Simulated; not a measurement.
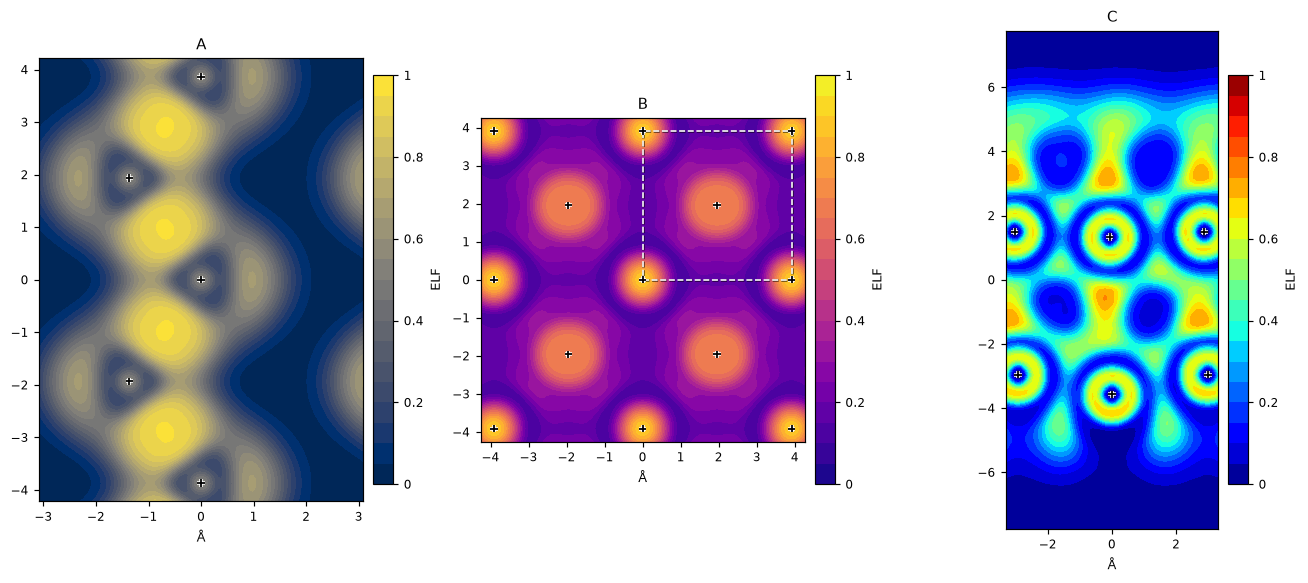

The ELF of 3 systems, each on a plane through atoms (crosses mark nuclei in the plane).

Computed with DFT PBE, scalar-relativistic, plane waves, PAW.

System 1: Ti (slab), the (110) plane of the calculation cell, a cut from vacuum to vacuum. Not relaxed (largest force component 1.0 eV/Å); computed without spin polarisation.

System 2: FePt$_{3}$ (interface cell), the (001) plane of the calculation cell. Spin-polarised.

System 3: Si, the (011) plane of the conventional cell. Space group Fd-3m.

Q: Which map belongs to which system?

A: Panel A is system 3, Si: the plane holds Si. Si–Si (2.37 Å): the ELF peaks at about 0.95 between the atoms; a shared electron pair. Panel B is system 2, FePt$_{3}$: the plane holds Fe and Pt. Panel C is system 1, Ti: the plane holds Ti.

Cost: 3 timed runs behind this (inputs of 2 to 16 atoms) took 8.6 s to 5.2 min of wall time each, on 1 to 4 threads of various AMD EPYC, Arm Neoverse and Intel Xeon processors. The hosts were shared, and the program was a development build.
